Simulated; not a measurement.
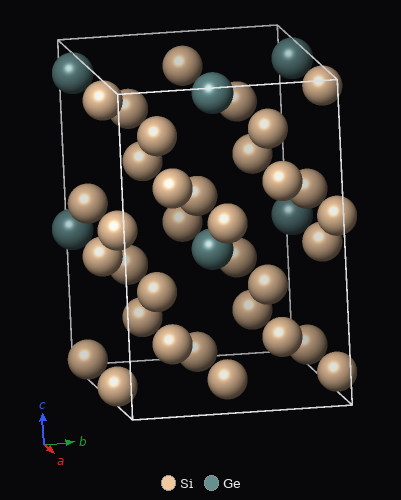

Drawn in the spheres-only manner and seen slightly off an axis. Lines trace the edges of the conventional unit cell.

Si$_{7}$Ge, space group Cm (No. 8), a = 7.73 Å, b = 7.73 Å, c = 11.11 Å, α = 90.00°, β = 100.02°, γ = 90.00°.

Setup: unnamed code, DFT r2SCAN, scalar-relativistic, plane waves, PAW; cutoff 500 eV, k-points about 0.19 Å⁻¹ apart, Gaussian smearing of 0.05 eV, no spin polarisation.

Predict the gap.

A semiconductor at this level, with a gap of 0.57 eV on the k-mesh (the true edges may lie between mesh points, so the gap can be somewhat smaller).

Which way would the volume go on relaxing?

The computed pressure is 31.0 GPa (compressed: it would expand). The stress isn't hydrostatic: its largest component is 92.8 GPa in size.

The model was built from a structure listed in the Materials Project. The cell was then strained or its atoms displaced on purpose. A calculation with the program used it as input.

At this level of theory the run's own cell isn't at rest (compressed, at 31 GPa and forces up to 70.2 eV/Å), so its distances can differ from those at equilibrium, the more so the softer the solid.

The r2SCAN single point behind this (16 atoms in its input) took 31 s of wall time on 2 threads of Intel Xeon 6975P-C (Granite Rapids), with a peak memory of 1.4 GiB. Launch command: `dft run input.yaml --threads 2 --pin off --max-ram 5120MiB --backend cpu --events-out ev --progress --plain --runs-dir out`. The host was shared, and the program was a development build.
